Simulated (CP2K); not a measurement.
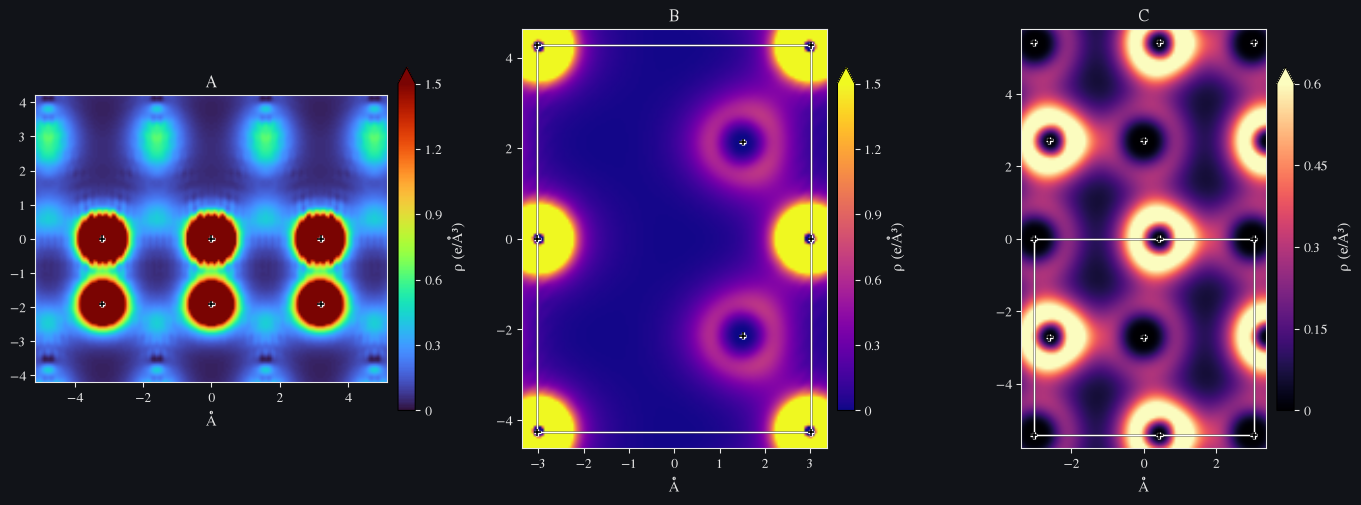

The valence charge density (pseudo) of 3 systems, each on a plane through atoms (crosses mark nuclei in the plane).

Level of theory: CP2K, Kohn-Sham DFT of a periodic cell, PBE, GTH-PBE with UZH-TZVP basis.

System 1: CoO, the (100) plane of the conventional cell. Space group R3m; a cell that goes back to a database of computed crystals (as listed there, or changed since), not necessarily the ambient phase; not relaxed (largest force 0.3 eV/Å); computed pressure about 3 GPa in this cell; spin-polarised.

```
Co O
1.0
     0.00000    1.85811   -2.61072
    -1.62280    0.90503    2.61072
     6.24577    3.66817    2.61072
Co O
3 3
Direct
  0.66667 0.33333 0.33231
  0.33333 0.66667 0.66564
  0.00000 0.00000 0.99898
  0.66667 0.33333 0.08435
  0.33333 0.66667 0.41769
  0.00000 0.00000 0.75102
```

System 2: InAs, the (101̄) plane of the conventional cell. Space group F-43m; computed pressure about 5 GPa in this cell.

```xyz
8
Lattice="4.2681 2.4642 -3.4849 0.0000 4.9284 3.4849 4.2681 -2.4642 3.4849" Properties=species:S:1:pos:R:3 pbc="T T T"
In    0.0000    0.0000    0.0000
In    2.1340    1.2321    3.4849
In    2.1340    3.6963    0.0000
In    4.2681    0.0000    0.0000
As    2.1340    3.6963    2.6137
As    4.2681    0.0000    2.6137
As    4.2681    2.4642   -0.8712
As    6.4021    3.6963    2.6137
```

System 3: SnP, the (11̄0) plane of the conventional cell. Space group I4mm; a cell that goes back to a database of computed crystals (as listed there, or changed since), not necessarily the ambient phase; computed pressure about 3 GPa in this cell.

```xyz
4
Lattice="1.8109 -2.0238 2.7158 1.8109 -2.0238 -2.7158 4.5235 4.0477 0.0000" Properties=species:S:1:pos:R:3 pbc="T T T"
Sn    0.0028    0.0025    0.0000
Sn    4.0755    0.0025    0.0000
P     2.1339   -1.7349    0.0000
P     2.5847    2.3128    0.0000
```

Which map belongs to which system?

Panel A is system 1, CoO: the plane holds Co and O. Co–O (1.91 Å): ρ is about 0.64 e/Å³ halfway. Panel B is system 2, InAs: the plane holds In and As. In–As (2.61 Å): ρ is about 0.41 e/Å³ halfway. Panel C is system 3, SnP: the plane holds Sn and P. Sn–P (2.61 Å): the density is about 0.39 e/Å³ at the midpoint.

Cost: 3 timed runs behind this (PBE single point; inputs of 2 atoms) needed 30 s to 7.2 min of wall time each, on one thread of Arm Neoverse V1. Launch command of the longest: `OMP_NUM_THREADS=1 cp2k.psmp -i coo_scf.inp -o coo_scf.out`. The hosts were shared with other jobs.
